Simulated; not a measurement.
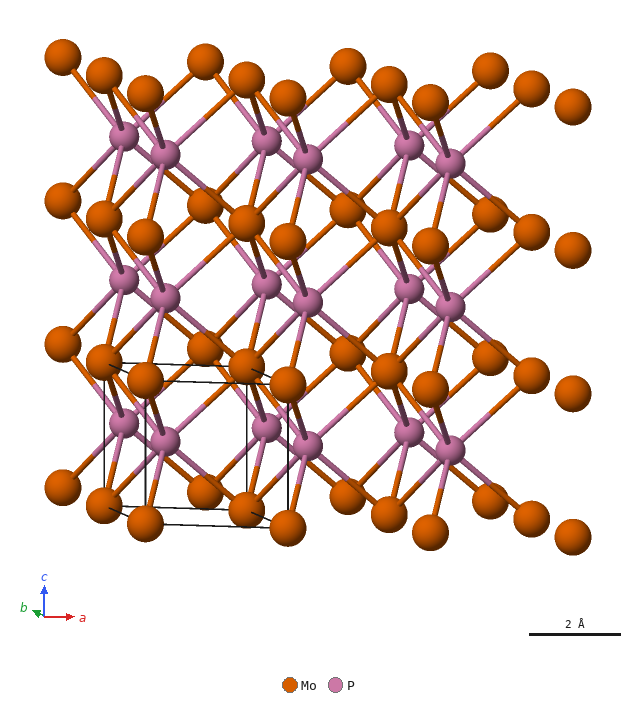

*The structure as given in the input (ball-and-stick view of the cell of the calculation, repeated 3 × 2 × 3, seen slightly off an axis).*

**Geometry relaxation of MoP**

- system: MoP (2 atoms in the cell)
- method: DFT PBE, scalar-relativistic, plane waves, PAW, no spin polarisation

The structure derives from an entry of the Crystallography Open Database. It belongs to a series of runs on one base structure; here: relaxed at 1 GPa.

Input file:
```yaml
crystal:
  lattice:
    - [3.2303658113, 0.0, 0.0]
    - [-1.6151829057, 2.797578856, 0.0]
    - [0.0, 0.0, 3.1847003037]
  atoms:
    - { symbol: Mo, position: [0.0, 0.0, 0.0] }
    - { symbol: P, position: [0.3333333333, 0.6666666667, 0.5] }
basis:
  ecutwfc: 420
kpoints:
  mp_grid: { grid: [18, 18, 14] }
hamiltonian:
  xc: pbe
scf:
  occupations: { method: gaussian, width: 0.1 }
output:
  forces: true
  stress: true
  eigenvalues: true
  write_density: true
  write_potential: true
  elf: true
  volumetric_format: npy
relax:
  adjacent_minimum: "off"
  f_tol: 0.008
  max_steps: 50
  cell: { stress_tol: 0.08, p_target: 1.0 }
```

Hardware: 1 thread of Arm Neoverse V2, 24 GiB of memory available, shared host.

Launch command:
```bash
dft run input.yaml --threads 1 --pin off --max-ram 2560MiB --backend cpu --events-out ev --progress --plain --runs-dir out
```

The program's output:
```
Engine: dft, aarch64-unknown-linux-gnu
Pseudopotentials: kind: paw
Pseudopotential: Mo, paw, valence charge 14, recommended cutoff 420 eV (normal), Mo.paw
Pseudopotential: P, paw, valence charge 5, recommended cutoff 420 eV (normal), P.paw
Functional definition: PBE
  parameter kappa = 0.804
  parameter beta = 0.06672455060314922
  exchange = pbe_x(kappa = kappa, mu = beta*pi^2/3)
  correlation = pbe_c(beta = beta)
Crystal: 2 atoms, lattice volume = 28.781 Å³
Basis set: ecut = 420 eV, 575 PW (Γ), exchange–correlation on 48×48×48 points (8 copies of the dense FFT grid, shifted against one another)
Bands: 14, of which v1, the nominal top of the filled ones, is band 10 counted from 1 (9 counted from 0)
Symmetry: 12 space group operations
Space group: P-6m2 (ITA 187), of the structure as read, at distance tolerance 3.1e-5 Å
k-points: 296 of 4536 (time reversal used)
Non-local potential: Mo, projectors of the file, l = 0: 3, l = 1: 2, l = 2: 2, l = 3: 1
Non-local potential: P, projectors of the file, l = 0: 2, l = 1: 2, l = 2: 2
PAW form: soft (Blöchl's): semilocal exchange-correlation on the pseudo side does not see the compensation charge
PAW one-centre angular grid: Mo, 590 points (default); XC on 64 Gauss nodes
PAW one-centre angular grid: P, 110 points (default); XC on 64 Gauss nodes
Initial density: superposition of atomic densities (neutral atoms: chi_scale 0, normalization atom), corrected by the library's trained network
Initial wavefunctions: pseudopotential atomic-orbital guess
Functional: x = pbe(κ = 0.804, μ = 0.2195149727645171), c = pbe(β = 0.06672455060314922)
SCF iter   1: F=—  HF=-5713.065033 eV  |F-HF|=—  |Δ(HF+E_count)|=         —  Δρ=6.82e-3  dr2=5.77e-3  ethr=1.77e-3  ⟨swp⟩=5.1  Hψ=24364  notcnv=0
preconditioner: auto → none  [metal: Δε(μ)=0.009 eV  Ē_g=8.809 eV  σ=0.100 eV  W_gap=0.05  n_scr=8 (ndim 8)  ℏωp=23.0 eV  f_vac=0.000  D(μ)=0.89/eV (n_scr^D=8)  sad-step TF]
SCF iter   2: F=—  HF=-5713.066004 eV  |F-HF|=—  |Δ(HF+E_count)|=   9.72e-4  Δρ=4.02e-3  dr2=2.43e-3  ethr=3.04e-5  ⟨swp⟩=1.1  Hψ=6531  notcnv=0
SCF iter   3: F=—  HF=-5713.066531 eV  |F-HF|=—  |Δ(HF+E_count)|=   5.26e-4  Δρ=2.97e-4  dr2=1.55e-5  ethr=1.28e-5  ⟨swp⟩=2.1  Hψ=5671  notcnv=0
SCF iter   4: F=—  HF=-5713.066532 eV  |F-HF|=—  |Δ(HF+E_count)|=   1.05e-6  Δρ=6.75e-5  dr2=8.61e-7  ethr=8.17e-8  ⟨swp⟩=2.0  Hψ=6612  notcnv=0
iter 5 did not close the SCF: its close was put off for the readings that it lacked (scf_convergence_deferred on its scf_iter line)
SCF iter   5: F=-5713.066532 eV  HF=-5713.066532 eV  |F-HF|=6.46e-9  |Δ(HF+E_count)|=   1.70e-7  Δρ=1.47e-5  dr2=5.01e-8  ethr=4.53e-9  ⟨swp⟩=2.7  Hψ=6310  notcnv=0
SCF iter   6: F=-5713.066532 eV  HF=-5713.066532 eV  |F-HF|=4.19e-10  |Δ(HF+E_count)|=   1.11e-8  Δρ=2.55e-6  dr2=1.44e-9  ethr=2.64e-10  ⟨swp⟩=6.6  Hψ=23951  notcnv=0
SCF 1 converged in 6 iterations: F = -5713.066532 eV  dr2 = 1.44e-9
  greatest PAW one-centre occupation: 0.998 electrons in one spin orbital (limit 2), on the Mo atom at site 0 (counted from 0), in its partial waves of l = 0
relax step   1: F+E_penalty+E_count = -5713.06653206 eV  Δ(F+E_penalty+E_count) = +0.000e0 eV  max|allowed force component| = 2.776e-17 eV/Å  Δτ_max = 0.0000 Å  P = +2.247 GPa  Ω = 28.781 Å³  (6 SCF iters, dr2 threshold 1.00e-7 eV, accepted)
Crystal: 2 atoms, lattice volume = 28.965 Å³
Initial density: handed on by an earlier stage of this run
Initial wavefunctions: those handed on with the density
iter 1 solved again at ethr=3.70e-7 eV; its pass at ethr=3.10e-3 eV (dr2=7.03e-5 eV) is discarded
SCF iter   1: F=—  HF=-5713.068243 eV  |F-HF|=—  |Δ(HF+E_count)|=         —  Δρ=4.64e-4  dr2=7.34e-5  ethr=3.70e-7  ⟨swp⟩=2.0  Hψ=25863  notcnv=0
preconditioner: auto → none  [metal: Δε(μ)=0.003 eV  Ē_g=8.755 eV  σ=0.100 eV  W_gap=0.02  n_scr=8 (ndim 8)  ℏωp=22.9 eV  f_vac=0.000  D(μ)=0.92/eV (n_scr^D=8)]
SCF iter   2: F=—  HF=-5713.068228 eV  |F-HF|=—  |Δ(HF+E_count)|=   1.52e-5  Δρ=2.13e-4  dr2=1.33e-5  ethr=3.70e-7  ⟨swp⟩=2.0  Hψ=5583  notcnv=0
iter 3 did not close the SCF: its close was put off for the readings that it lacked (scf_convergence_deferred on its scf_iter line)
SCF iter   3: F=-5713.068226 eV  HF=-5713.068226 eV  |F-HF|=1.61e-8  |Δ(HF+E_count)|=   1.71e-6  Δρ=3.49e-5  dr2=1.89e-7  ethr=6.98e-8  ⟨swp⟩=2.6  Hψ=5801  notcnv=0
iter 4 did not close the SCF: its close was put off for the readings that it lacked (scf_convergence_deferred on its scf_iter line)
SCF iter   4: F=-5713.068226 eV  HF=-5713.068226 eV  |F-HF|=3.64e-10  |Δ(HF+E_count)|=   3.23e-8  Δρ=6.04e-6  dr2=5.56e-9  ethr=9.96e-10  ⟨swp⟩=2.2  Hψ=6645  notcnv=0
iter 5 did not close the SCF: its close was put off for the readings that it lacked (scf_convergence_deferred on its scf_iter line)
SCF iter   5: F=-5713.068226 eV  HF=-5713.068226 eV  |F-HF|=8.37e-11  |Δ(HF+E_count)|=   1.65e-9  Δρ=9.24e-7  dr2=6.88e-11  ethr=2.93e-11  ⟨swp⟩=2.5  Hψ=6316  notcnv=0
SCF iter   6: F=-5713.068226 eV  HF=-5713.068226 eV  |F-HF|=0.00e0  |Δ(HF+E_count)|=  9.28e-11  Δρ=7.28e-8  dr2=9.65e-13  ethr=1.00e-12  ⟨swp⟩=4.2  Hψ=18302  notcnv=0
SCF 2 converged in 6 iterations: F = -5713.068226 eV  dr2 = 9.65e-13
relax step   2: F+E_penalty+E_count = -5713.06822594 eV  Δ(F+E_penalty+E_count) = -1.694e-3 eV  max|allowed force component| = 9.252e-18 eV/Å  Δτ_max = 0.0000 Å  P = +0.719 GPa  Ω = 28.965 Å³  energy of the carried Pulay correction = -4.668e-5 eV  (6 SCF iters, dr2 threshold 2.00e-7 eV, accepted)
Crystal: 2 atoms, lattice volume = 28.933 Å³
iter 1 solved again at ethr=1.52e-8 eV; its pass at ethr=3.10e-3 eV (dr2=2.88e-6 eV) is discarded
SCF iter   1: F=—  HF=-5713.068074 eV  |F-HF|=—  |Δ(HF+E_count)|=         —  Δρ=9.92e-5  dr2=3.18e-6  ethr=1.52e-8  ⟨swp⟩=2.9  Hψ=26777  notcnv=0
preconditioner: auto → none  [metal: Δε(μ)=0.009 eV  Ē_g=8.765 eV  σ=0.100 eV  W_gap=0.05  n_scr=8 (ndim 8)  ℏωp=22.9 eV  f_vac=0.000  D(μ)=0.92/eV (n_scr^D=8)]
SCF iter   2: F=—  HF=-5713.068073 eV  |F-HF|=—  |Δ(HF+E_count)|=   1.11e-6  Δρ=4.23e-5  dr2=4.83e-7  ethr=1.52e-8  ⟨swp⟩=2.4  Hψ=5790  notcnv=0
iter 3 did not close the SCF: its close was put off for the readings that it lacked (scf_convergence_deferred on its scf_iter line)
SCF iter   3: F=-5713.068073 eV  HF=-5713.068073 eV  |F-HF|=1.94e-9  |Δ(HF+E_count)|=   6.49e-8  Δρ=9.08e-6  dr2=1.32e-8  ethr=2.54e-9  ⟨swp⟩=2.3  Hψ=5682  notcnv=0
iter 4 did not close the SCF: its close was put off for the readings that it lacked (scf_convergence_deferred on its scf_iter line)
SCF iter   4: F=-5713.068073 eV  HF=-5713.068073 eV  |F-HF|=5.64e-11  |Δ(HF+E_count)|=   1.50e-9  Δρ=1.38e-6  dr2=2.48e-10  ethr=6.97e-11  ⟨swp⟩=2.1  Hψ=6518  notcnv=0
iter 5 did not close the SCF: its close was put off for the readings that it lacked (scf_convergence_deferred on its scf_iter line)
SCF iter   5: F=-5713.068073 eV  HF=-5713.068073 eV  |F-HF|=3.64e-12  |Δ(HF+E_count)|=  1.02e-10  Δρ=1.56e-7  dr2=2.53e-12  ethr=1.30e-12  ⟨swp⟩=2.4  Hψ=6277  notcnv=0
SCF iter   6: F=-5713.068073 eV  HF=-5713.068073 eV  |F-HF|=0.00e0  |Δ(HF+E_count)|=  9.09e-13  Δρ=1.47e-8  dr2=3.59e-14  ethr=1.00e-12  ⟨swp⟩=4.0  Hψ=16455  notcnv=0
SCF 3 converged in 6 iterations: F = -5713.068073 eV  dr2 = 3.59e-14
relax step   3: F+E_penalty+E_count = -5713.06807262 eV  Δ(F+E_penalty+E_count) = +1.533e-4 eV  max|allowed force component| = 6.014e-17 eV/Å  Δτ_max = 0.0000 Å  P = +0.990 GPa  Ω = 28.933 Å³  energy of the carried Pulay correction = -3.856e-5 eV  (6 SCF iters, dr2 threshold 2.00e-7 eV, accepted)
Initial wavefunctions: pseudopotential atomic-orbital guess (no wavefunctions were taken with the density)
iter 1 solved again at ethr=2.54e-8 eV; its pass at ethr=3.10e-3 eV (dr2=4.83e-6 eV) is discarded
SCF iter   1: F=—  HF=-5713.068111 eV  |F-HF|=—  |Δ(HF+E_count)|=         —  Δρ=3.63e-5  dr2=1.17e-8  ethr=2.54e-8  ⟨swp⟩=3.1  Hψ=36505  notcnv=0
preconditioner: auto → none  [metal: Δε(μ)=0.010 eV  Ē_g=8.765 eV  σ=0.100 eV  W_gap=0.05  n_scr=8 (ndim 8)  ℏωp=22.9 eV  f_vac=0.000  D(μ)=0.92/eV (n_scr^D=8)]
SCF iter   2: F=—  HF=-5713.068112 eV  |F-HF|=—  |Δ(HF+E_count)|=   9.88e-7  Δρ=1.81e-5  dr2=2.62e-9  ethr=6.16e-11  ⟨swp⟩=2.1  Hψ=6527  notcnv=0
iter 3 did not close the SCF: its close was put off for the readings that it lacked (scf_convergence_deferred on its scf_iter line)
SCF iter   3: F=-5713.068112 eV  HF=-5713.068112 eV  |F-HF|=6.37e-10  |Δ(HF+E_count)|=   2.46e-7  Δρ=9.95e-7  dr2=4.31e-11  ethr=1.38e-11  ⟨swp⟩=1.2  Hψ=4592  notcnv=0
iter 4 did not close the SCF: its close was put off for the readings that it lacked (scf_convergence_deferred on its scf_iter line)
SCF iter   4: F=-5713.068112 eV  HF=-5713.068112 eV  |F-HF|=3.64e-12  |Δ(HF+E_count)|=  6.57e-10  Δρ=1.18e-7  dr2=1.20e-12  ethr=1.00e-12  ⟨swp⟩=1.1  Hψ=4375  notcnv=0
iter 5 did not close the SCF: its close was put off for the readings that it lacked (scf_convergence_deferred on its scf_iter line)
SCF iter   5: F=-5713.068112 eV  HF=-5713.068112 eV  |F-HF|=9.09e-13  |Δ(HF+E_count)|=  5.46e-12  Δρ=1.72e-8  dr2=7.41e-14  ethr=1.00e-12  ⟨swp⟩=1.0  Hψ=4144  notcnv=0
iter 6 did not close the SCF: its close was put off for the readings that it lacked (scf_convergence_deferred on its scf_iter line)
SCF iter   6: F=-5713.068112 eV  HF=-5713.068112 eV  |F-HF|=0.00e0  |Δ(HF+E_count)|=    0.00e0  Δρ=3.22e-9  dr2=1.69e-15  ethr=1.00e-12  ⟨swp⟩=1.0  Hψ=4144  notcnv=0
SCF iter   7: F=-5713.068112 eV  HF=-5713.068112 eV  |F-HF|=9.09e-13  |Δ(HF+E_count)|=  9.09e-13  Δρ=9.00e-10  dr2=1.09e-16  ethr=1.00e-12  ⟨swp⟩=2.6  Hψ=11798  notcnv=0
SCF 4 converged in 7 iterations: F = -5713.068112 eV  dr2 = 1.09e-16
relax step   4: F+E_penalty+E_count = -5713.06811247 eV  Δ(F+E_penalty+E_count) = -3.985e-5 eV  max|allowed force component| = 1.388e-17 eV/Å  Δτ_max = 0.0000 Å  P = +0.990 GPa  Ω = 28.933 Å³  stress off target by 2.43e-2 GPa  SCF on the basis re-selected at this cell (its energy is not comparable with the rows above)  (7 SCF iters)
```

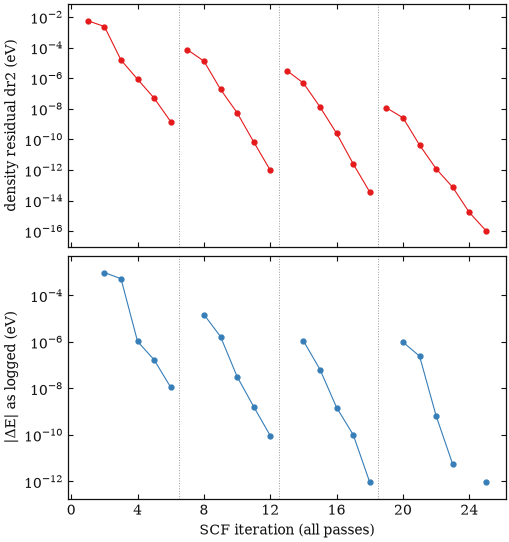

*Convergence of the self-consistent field: density residual dr2 and size of the energy change against the SCF iteration. The dotted lines part the SCF passes of the relaxation: geometry steps, rejected trials and re-solves on a re-selected basis.*

The passes take 6, 6, 6 and 7 iterations.

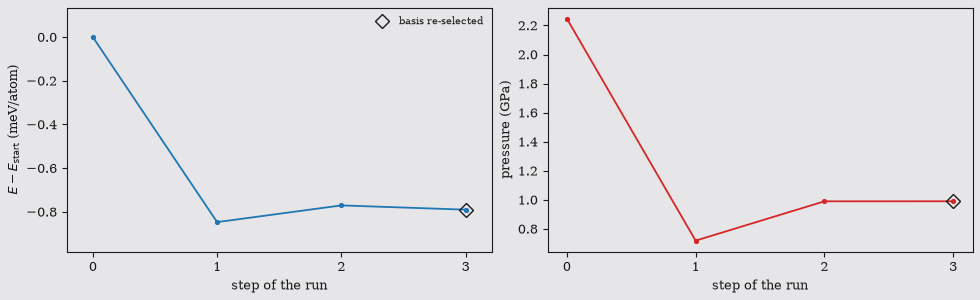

*Progress of the relaxation, step by step (the first geometry is step 0 here and step 1 in the log).*

Over 2 geometry steps the energy falls by 0.8 meV per atom. All forces vanish by symmetry, so only the cell relaxes. Pressure: 2.25 GPa at the start and 0.99 GPa at the end. The atoms keep their places relative to the cell (all moves are under 0.005 Å). Cell: a = b 3.230 → 3.235 Å (+0.1 %), c 3.185 → 3.192 Å (+0.2 %). Volume +0.5 %. Among the contacts that change: Mo1–P2 2.452 → 2.457 Å. The space group stays P-6m2 (No. 187). A last SCF at the same geometry on a re-selected plane-wave basis shifts the energy by next to nothing (0.0 meV per atom). (Atoms are counted from 1 in the order of the input.)

```
basis re-selected at this cell: Δ(F+E_penalty+E_count) = -3.985e-5 eV, ΔP = +0.000 GPa vs the last step (what re-selecting the basis moved, of the pressure what is left beyond the Pulay correction that the steps carried, after the strain that the cell walked since its last selection, with what the two solves' SCF thresholds leave and, on support functions, any second-order correction that the steps lacked; it is no measure of the basis error at this ecutwfc). This SCF's stress stands 2.43e-2 GPa from its target on what of the cell is left free (relax.cell.stress_tol is 8.00e-2 GPa) and its largest allowed force component is 1.39e-17 eV/Å (relax.f_tol is 8.00e-3 eV/Å): within both
SCF converged after 7 iterations
Free energy (F): -5713.068112 eV
Harris-Foulkes:  -5713.068112 eV  (|F-HF|=9.09e-13)
Internal energy: -5713.063518 eV  (E = F + TS)
E sigma→0 (E₀):  -5713.065815 eV
Entropy (-TS):   -0.004595 eV (-2.297 meV/atom)
Fermi energy:    17.077739 eV
--- Per-component energies (eV) ---
  E_band       = -65.418549
  E_kinetic    = 516.937803
  E_local      = -1031.542964  (includes V_loc(G=0)·N_el)
  E_nonlocal   = 176.264735
  E_hartree    = 358.798836
  E_xc         = -247.356300
  E_vxc        = -293.020461  (∫ρ·V_xc dr)
  E_paw        = -3770.798571  (= ΣΔE_a)
  E_vpaw       = -151.655386  (= ΣTr[D̂ρ^β])
  E_aug_tail   = 0.000053  (compensation charges beyond the density's cutoff)
  E_ewald      = -1715.367109
  E_smearing   = -0.004595  (= −TS)
  E_closure    = -0.000000  (closes the sum)
  Σ components = -5713.068112   (vs F -5713.068112, Δ=0.00e0)
--- Forces (eV/Å), atoms counted from 1 ---
  atom   1  Mo     0.00000000    -0.00000000     0.00000000
  atom   2  P      0.00000000    -0.00000000    -0.00000000
  max |Σ_I F_I| component: 2.13e-16 eV/Å
--- Stress (GPa, compression-positive) ---
        0.975746      -0.000000      -0.000000
        0.000000       0.975746      -0.000000
       -0.000000      -0.000000       1.018681
  P = ⅓ Tr σ = 0.9901 GPa (9.901 kbar)
--- Band table (eV; the first three rows and the last of 296) ---
  k-point 0: bands = ["-44.1033", "-18.2450", "-18.0504", "-18.0504", "3.2281", "12.9720", "13.8029", "13.8029", "16.4200", "17.3700", "17.3700", "21.1908", "21.1908", "22.5974"]
  k-point 1: bands = ["-44.1023", "-18.2597", "-18.0491", "-18.0491", "3.3108", "12.8717", "13.8418", "13.8418", "16.3743", "17.1546", "17.1546", "21.3636", "21.3636", "22.6699"]
  k-point 2: bands = ["-44.0996", "-18.3006", "-18.0455", "-18.0455", "3.5527", "12.5243", "13.9532", "13.9532", "16.3694", "16.6641", "16.6641", "21.6102", "21.6102", "22.8702"]
  k-point 295: bands = ["-44.0501", "-18.4520", "-18.2535", "-18.2255", "6.3053", "10.2771", "11.4192", "13.8773", "15.8050", "18.6344", "20.3357", "21.2545", "21.3537", "22.0067"]
--- Relaxed structure (3 steps of the walk, 3 accepted, 1 SCFs on fresh bases) ---
  F+E_penalty+E_count = -5713.06811247 eV   max|allowed force component| = 1.388e-17 eV/Å   (the final SCF, on the basis selected at the relaxed cell)
  cell:  # Å, volume = 28.9334 Å³
    - [3.234983105637731, 2.8908707014677102e-11, -2.3098444487671874e-19]
    - [-1.6174915528439013, 2.801577550281299, 1.1549222244014545e-19]
    - [-2.277191732246285e-19, -1.7345771100531312e-33, 3.1924549526908272]
  atoms:
    - { symbol: Mo, position: [9.173513132297905e-54, -3.700743415524894e-17, 1.3165791387722423e-34] }
    - { symbol: P, position: [0.33333333333333337, 0.6666666666666667, 0.49999999999999994] }
```

Trajectory as extended XYZ (Å, eV, eV/Å), 4 frames, from step=1 to step=4:
```
2
Lattice="3.2304 0.0000 0.0000 -1.6152 2.7976 0.0000 0.0000 0.0000 3.1847" Properties=species:S:1:pos:R:3:forces:R:3 step=1 energy=-5713.06653 pressure_GPa=2.25
Mo    0.0000    0.0000    0.0000    0.0000   0.0000   0.0000
P     0.0000    1.8651    1.5923    0.0000   0.0000   0.0000
2
Lattice="3.2355 0.0000 0.0000 -1.6177 2.8020 0.0000 0.0000 0.0000 3.1950" Properties=species:S:1:pos:R:3:forces:R:3 step=2 energy=-5713.06823 pressure_GPa=0.72
Mo    0.0000    0.0000    0.0000    0.0000   0.0000   0.0000
P     0.0000    1.8680    1.5975    0.0000   0.0000   0.0000
2
Lattice="3.2350 0.0000 0.0000 -1.6175 2.8016 0.0000 0.0000 0.0000 3.1925" Properties=species:S:1:pos:R:3:forces:R:3 step=3 energy=-5713.06807 pressure_GPa=0.99
Mo    0.0000    0.0000    0.0000    0.0000   0.0000   0.0000
P     0.0000    1.8677    1.5962    0.0000   0.0000   0.0000
2
Lattice="3.2350 0.0000 0.0000 -1.6175 2.8016 0.0000 0.0000 0.0000 3.1925" Properties=species:S:1:pos:R:3:forces:R:3 step=4 energy=-5713.06811 pressure_GPa=0.99
Mo    0.0000    0.0000    0.0000    0.0000   0.0000   0.0000
P     0.0000    1.8677    1.5962    0.0000   0.0000   0.0000
```

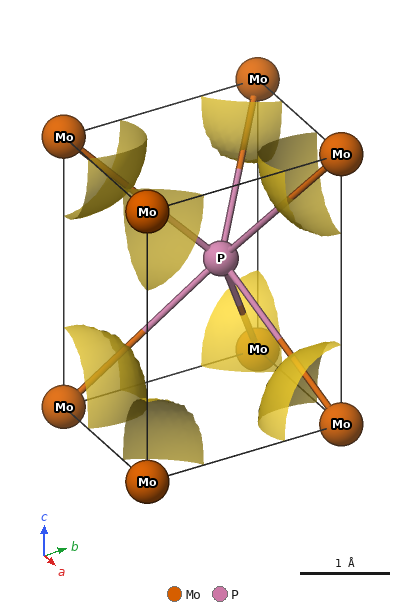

*Isosurface of the valence pseudo-density at 0.8 e/Å³ (yellow), seen slightly off an axis. Sticks mark near contacts. The outline is the cell set on symmetry axes.*

At this value the density breaks into separate islands; it holds about 50 % of the electrons treated as valence (semicore included). It is pinched off along the Mo–P (2.46 Å) contacts. On the grid the lowest density along these lines, outside the cores, is 0.54 e/Å³ (Mo–P, 2.46 Å). The fields are those of the smooth PAW valence density.

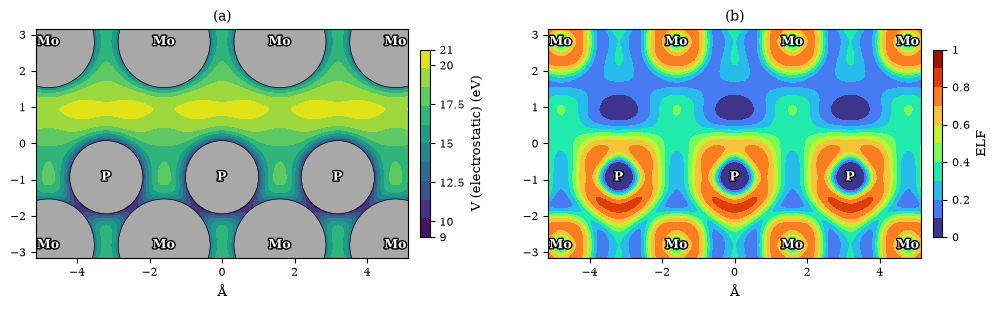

*(a) electrostatic potential (local pseudopotential plus Hartree) felt by an electron; (b) ELF on the (110) plane of the conventional cell. Grey discs, where drawn, cover atomic cores.*

Atoms in the plane: Mo and P. Mo–P (2.46 Å): the ELF is about 0.45 at the midpoint. The strong features right at Mo lie inside the PAW spheres (semicore, d or f shells) and say nothing about bonding. Outside the cores the potential energy rises away from the atoms and is highest about 2.0 Å from the nearest atoms; outside the discs it spans about 11 eV, and its zero is arbitrary.

Key numbers:

| quantity | value |
| --- | --- |
| outcome | converged |
| space group (tolerance 0.01 Å) | P-6m2 (187) |
| electrons treated | 19 |
| free energy | −5713.0681 eV |
| Fermi energy | 17.078 eV |
| gap on the k-point mesh | none (metallic) |
| pressure | 0.99 GPa |
| final volume | 28.93 Å³ |
| largest force (length of the vector) at the end | under 0.001 eV/Å |
| final cell | a = 3.235 Å, b = 3.235 Å, c = 3.192 Å, α = 90.00°, β = 90.00°, γ = 120.00° |
| wall time | 46 s |
| peak memory | 0.43 GiB |
